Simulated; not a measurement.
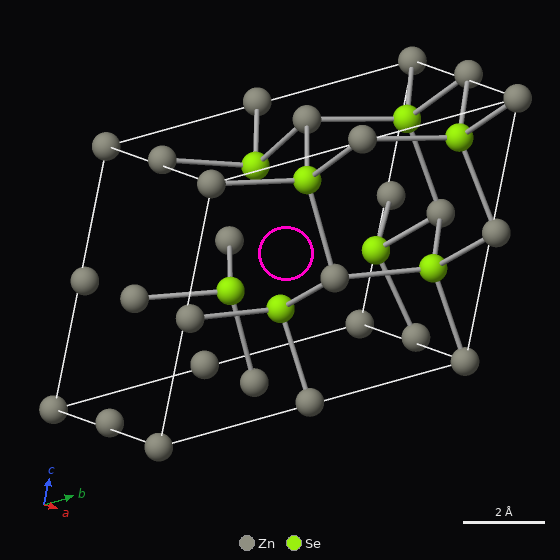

The figure gives a ball-and-stick picture of the atoms, viewed slightly off an axis. One supercell is framed, with atoms on its boundary repeated. The host is ZnSe, in a cell of 16 sites, and the cell carries a charge of -2. A ring marks the defect's site.

Question: Which defect is modelled here, and what are its neighbours?

Answer: A zinc vacancy. Around the empty site lie four Se at about 2.3 to 2.4 Å.

Level of theory: DFT PBE, scalar-relativistic, plane waves, PAW. Settings were plane-wave cutoff 420 eV, a 2×2×2 grid in reciprocal space, Gaussian smearing of 0.01 eV, collinear spins.

Question: Is there a net moment in the defective cell?

Answer: No net moment in this solution.

The atoms were relaxed in the host's cell with DFT PBE, scalar-relativistic, plane waves, PAW.

The PBE relaxation behind this (15 atoms in its input) took 2.5 min (wall time) on 4 threads of AMD EPYC (Zen 3), with a peak memory of 1.7 GiB. The machine was shared, and the program was a development build.
